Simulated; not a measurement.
# InPd (Pm-3m): equation of state

Aim: energy against volume of InPd in PBEsol, for its equilibrium volume and stiffness.

All numbers are computed with an electronic-structure code; they aren't measurements. Logs are shortened: lines on timing, memory, paths and dates and some standing lists are left out, and cuts for length are marked.

## (1) Starting point

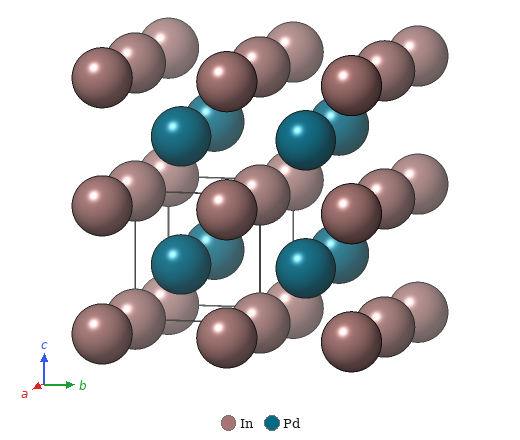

The structure, seen slightly off an axis (indium brown, palladium blue).

The cell comes from a database or a generator and needn't be the stable form of this composition.

## (2) Equation of state, PBEsol

Potentials or basis: all-electron LAPW, scalar-relativistic.

No new run: the results of the series are fitted here.

Results:

```yaml
Equilibrium_volume: 17.12 Å³/atom
Bulk_modulus: 138 GPa
Pressure_derivative_of_the_bulk_modulus: 5.5
```

Energy against volume, from the lowest point:
```csv
volume (Å³/atom),energy (meV/atom)
16.462,11.65
16.813,2.35
17.163,0.00
17.513,3.73
17.863,12.78
18.214,26.51
18.564,44.30
```

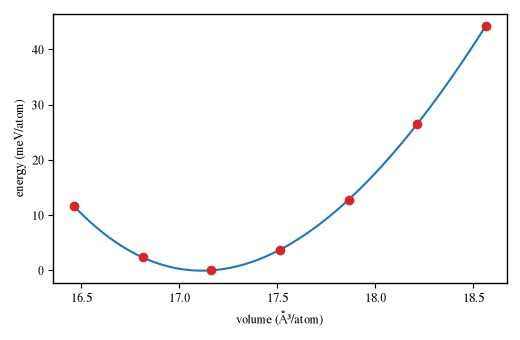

E(V) and its fit.

Zero-point motion and thermal expansion aren't in these numbers.

Cost: the PBEsol equation of state behind this (2 atoms in its input) took 87 s (wall time) on one thread of Arm Neoverse V2. The host was shared, and the program was a development build.
